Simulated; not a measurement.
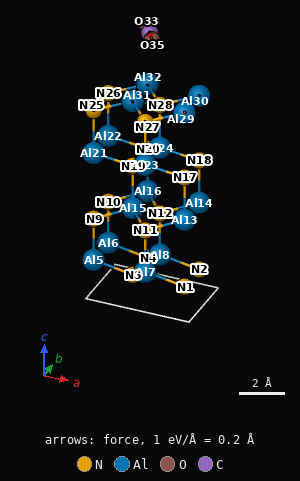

Starting geometry of a slab of composition Al16CN16O2 (cut from the P6_3mc phase) with the computed forces as red arrows. Style: ball-and-stick. Shown: the cell of the calculation, outlined in the plane, without the vacuum (origin shifted), slightly off an axis.

Case: 1 CO2 a cell, flat, over a top Al site. The slab is the (0 0 1) face of AlN with CO2 on it. 16 atoms are held fixed.

Computed with DFT PBE+D3(BJ), scalar-relativistic, plane waves, PAW. Set-up: plane-wave cutoff 420 eV; k-point mesh 3 × 3 × 1; occupations gaussian; smearing width 0.05 eV; no spin polarisation; dipole correction; atoms relaxed in a fixed cell; force threshold 0.04 eV/Å; at most 100 steps.

What follows when this structure is relaxed?

Answer. It isn't relaxed: the largest force vector, on an O atom, is 4.68 eV/Å. The final displacements have little in common with the starting forces (cosine between the two patterns 0.27). The largest move is that of an O atom, 2.12 Å at 78° to the normal (+c side). Largest moves by element: O 2.12 Å, C 1.70 Å, Al 0.49 Å, N 0.14 Å. The cell stays as it was. Among the contacts that change: Al–O 2.680 → 1.766 Å, Al–N 2.982 → 2.431 Å, C–O 1.238 → 1.413 Å, Al–N 1.980 → 1.888 Å. New near contacts form, among them: Al–O (2.68 → 1.77 Å). Bond angles that change, for instance: O–C–O 180.0° → 120.4°, Al–N–Al 106.1° → 91.6°, Al–N–Al 106.1° → 92.5°. Over 26 geometry steps the energy falls by 3.545 eV per cell of the calculation. The largest force component left free by the constraints goes from 3.5 to 0.022 eV/Å. The forces were under the threshold at step 22 (counted from 0), but the run went on from there.

Limits of the set-up: the periodic images lie only 6.2 Å apart, so the values are limited by the cell's size.

Timing: the PBE+D3(BJ) relaxation behind this (35 atoms in its input) took 12 min of wall time on 4 threads of Arm Neoverse V1, with a peak memory of 2.2 GiB. The command was `dft run input.yaml --threads 4 --pin off --max-ram 10240MiB --backend cpu --events-out ev --progress --plain --runs-dir out`. The host was shared, and the program was a development build.
